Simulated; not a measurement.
System: TiAl, space group P-6m2 (No. 187).

The given structure:
```yaml
crystal:
  lattice:
    - [1.43430, -2.48428, 0.00000]
    - [0.00000, 0.00000, -4.63387]
    - [8.60579, 4.96856, 0.00000]
  atoms:
    - { symbol: Ti, position: [0.50000, 0.00000, 0.08335] }
    - { symbol: Ti, position: [0.00000, 0.00000, 0.33335] }
    - { symbol: Ti, position: [0.50000, 0.00000, 0.58335] }
    - { symbol: Ti, position: [0.00000, 0.00000, 0.83335] }
    - { symbol: Al, position: [0.50000, 0.50000, 0.91668] }
    - { symbol: Al, position: [0.00000, 0.50000, 0.16668] }
    - { symbol: Al, position: [0.50000, 0.50000, 0.41668] }
    - { symbol: Al, position: [0.00000, 0.50000, 0.66668] }
```

Method: rigid opening of a crystal across a plane by lengthening cell vector c along the normal, one cut a cell, unrelaxed, by plane-wave density functional theory with PAW datasets, free energies less that of the undisturbed cell; scalar-relativistic. Level: r2SCAN, no spin polarisation.

wave cutoff 500 eV; k mesh 20×13×6; occupations Gaussian; smearing width 0.15 eV; k shift (0, 0, 0) (mesh steps); start relaxed; height of the cut 0 (fraction of cell vector c).

Describe the result: the separation energy and traction against opening. The opening takes the values 0.0, 0.5, 1.0, 3.0 Å.

The separation energy rises from 0.0 mJ/m² at opening 0.0 Å to 3106.8 mJ/m² at 3.0 Å. The traction goes from −0.05 GPa at opening 0.0 Å to 3.04 GPa at 3.0 Å, not monotonically, with a high of 16.28 GPa at 1.0 Å.

```json
{"opening (Å)": "0.0", "separation energy (mJ/m²)": "0.0", "traction (GPa)": "-0.05"}
{"opening (Å)": "0.5", "separation energy (mJ/m²)": "498.0", "traction (GPa)": "15.97"}
{"opening (Å)": "1.0", "separation energy (mJ/m²)": "1341.6", "traction (GPa)": "16.28"}
{"opening (Å)": "3.0", "separation energy (mJ/m²)": "3106.8", "traction (GPa)": "3.04"}
```

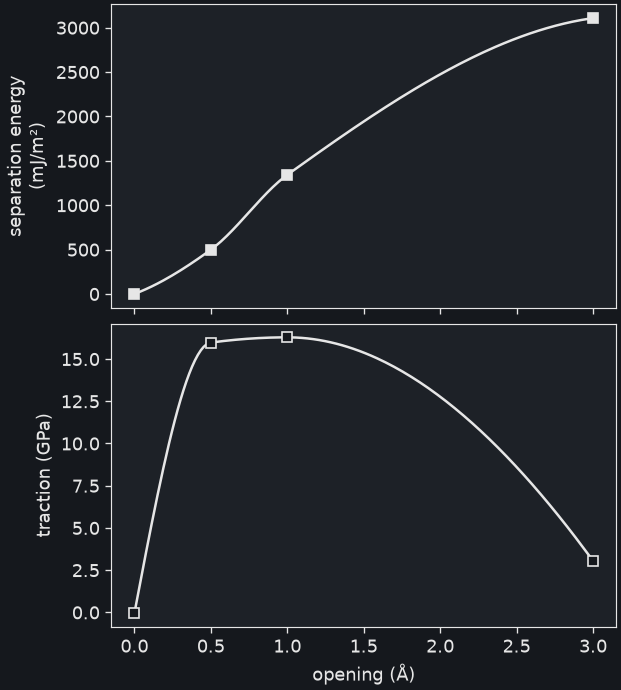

Timing: 4 of the runs behind this (r2SCAN single point; inputs of 8 atoms) took 45 to 62 s of wall time each, on 2 threads of AMD EPYC 9R45 (Zen 5). Launch command: `dft run input.yaml --threads 2 --pin off --max-ram 5120MiB --backend cpu --events-out ev --progress --plain --runs-dir out`. The hosts were shared with other jobs. The program was a development build.
